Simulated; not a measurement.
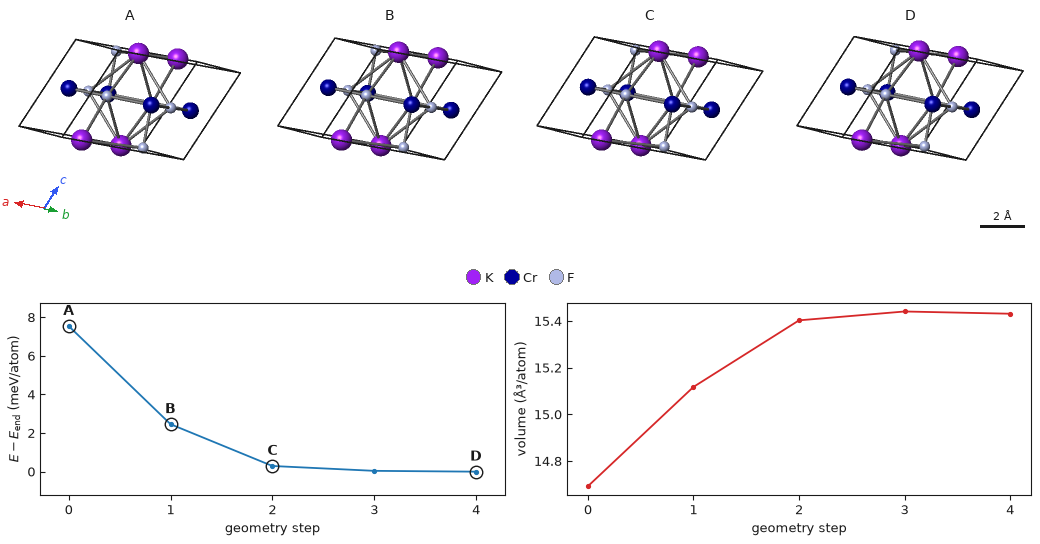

Frames of a relaxation of crystalline KCrF$_{3}$ (set up in I4/mcm), marked on the history of the run. A ball-and-stick model of the cell of the calculation, seen from a free direction.

Case: antiferromagnetic in the cell, signs +-.

Theory: DFT PBE, scalar-relativistic, plane waves, PAW.

Input file:
```yaml
crystal:
  lattice:
    - [-3.02615, 3.02615, 4.01098]
    - [3.02615, -3.02615, 4.01098]
    - [3.02615, 3.02615, -4.01098]
  atoms:
    - { symbol: K, position: [0.25, 0.25, 0.0] }
    - { symbol: K, position: [0.75, 0.75, 0.0] }
    - { symbol: Cr, position: [0.5, 0.0, 0.5], spin: 3.0 }
    - { symbol: Cr, position: [0.0, 0.5, 0.5], spin: -3.0 }
    - { symbol: F, position: [0.75, 0.25, 0.5] }
    - { symbol: F, position: [0.25, 0.75, 0.5] }
    - { symbol: F, position: [0.732, 0.232, 0.964] }
    - { symbol: F, position: [0.232, 0.268, 0.5] }
    - { symbol: F, position: [0.268, 0.768, 0.036] }
    - { symbol: F, position: [0.768, 0.732, 0.5] }
basis:
  ecutwfc: 420
kpoints:
  mp_grid: { grid: [8, 8, 8] }
hamiltonian:
  xc: pbe
scf:
  occupations: { method: gaussian, width: 0.1 }
  lower_state_search: "off"
output:
  forces: true
  stress: true
  eigenvalues: true
  populations: true
magnetization:
  spin_polarized: true
relax:
  adjacent_minimum: "off"
  f_tol: 0.01
  max_steps: 60
  cell: { stress_tol: 0.05 }
```

Command:
```bash
dft run input.yaml --threads 2 --pin off --max-ram 5120MiB --backend cpu --events-out ev --progress --plain --runs-dir out
```

> Describe the path.

The run was cut off at its time limit before it had confirmed the relaxation, so the last structure need not be the relaxed one. The energy falls by 7.5 meV per atom in 4 geometry steps. Largest force component: 0.25 eV/Å at the start, 0.0024 eV/Å at the end. The pressure goes from 1.89 to −0.01 GPa. The largest moves relative to the cell, 0.079 Å, are those of F7, F8, F9 and F10. F8 goes along [−1 1 0]. K and Cr stay in place. The drawn cell changes as follows: a = b = c 5.865 → 5.940 Å (+1.3 %), α 117.9° → 116.9°, β 117.9° → 116.9°, γ 93.7° → 95.4°; the volume changes by +5.0 %. Near-neighbour distances that change, for instance: Cr3–F10 2.294 → 2.433 Å, K1–F5 3.026 → 3.106 Å, K1–F10 2.937 → 2.980 Å, Cr3–F7 1.986 → 1.959 Å. Among the angles between lasting bonds that change: K1–F8–K1 174.0° → 170.9°. The space group stays I4/mcm (No. 140). From step 0 to 1: F atoms move most (0.03 Å), volume +2.9 %, energy −5.1 meV per atom. From step 1 to 2: F atoms move most (0.04 Å), volume +1.9 %, energy −2.2 meV per atom. From step 2 to 4: F atoms move most (0.02 Å), volume +0.2 %, energy −0.3 meV per atom.

| step | E − E(0), meV/atom | largest force component, eV/Å | pressure, GPa | volume, Å³/atom |
| --- | --- | --- | --- | --- |
| 0 | 0.00 | 0.2478 | 1.89 | 14.692 |
| 1 | -5.09 | 0.1954 | 0.24 | 15.118 |
| 2 | -7.25 | 0.0669 | -0.28 | 15.403 |
| 3 | -7.50 | 0.0017 | -0.08 | 15.441 |
| 4 | -7.55 | 0.0024 | -0.01 | 15.432 |

Time and hardware: the PBE cell relaxation behind this (10 atoms in its input) was stopped at its time limit after 11 min of wall time on 2 threads of Intel Xeon at 2.5 GHz (Skylake/Cascade Lake), with a peak memory of 1.3 GiB. The host was shared, and the program was a development build.
